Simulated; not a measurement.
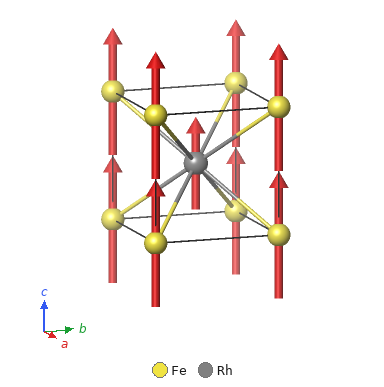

The crystal in a ball-and-stick representation, seen slightly off an axis. The lines enclose the simulation cell; boundary atoms appear with their images. Arrows are the site magnetic moments above 0.25 μB; longer means larger, and red and blue are up and down (without spin-orbit coupling the axis itself is arbitrary).

This is the state reached for FeRh. Electronic-structure method: unnamed code, DFT PBE, scalar-relativistic, plane waves, PAW. Parameters: a cutoff energy of 420 eV, 16×16×16 k-mesh, Gaussian smearing of 0.15 eV, collinear spins.

Question: Describe the spin arrangement.

Answer: Ferromagnetic (within this cell). Site moments: 1 Fe +3.2 μB and 1 Rh +1.0 μB. The net spin moment of the whole cell is 4.2 μB.

The initial geometry was a structure as deposited in the Crystallography Open Database. Earlier steps of the study may have refined or changed the cell and positions. It was run through an electronic-structure code as a DFT input.

Cost: the PBE single point behind this (2 atoms in its input) took 9.3 s of wall time on one thread (processor not recorded). Command: `dft run input.yaml --threads 1 --pin off --max-ram 1228MiB --backend cpu --events-out ev --progress --plain --runs-dir out`. The program was a development build.
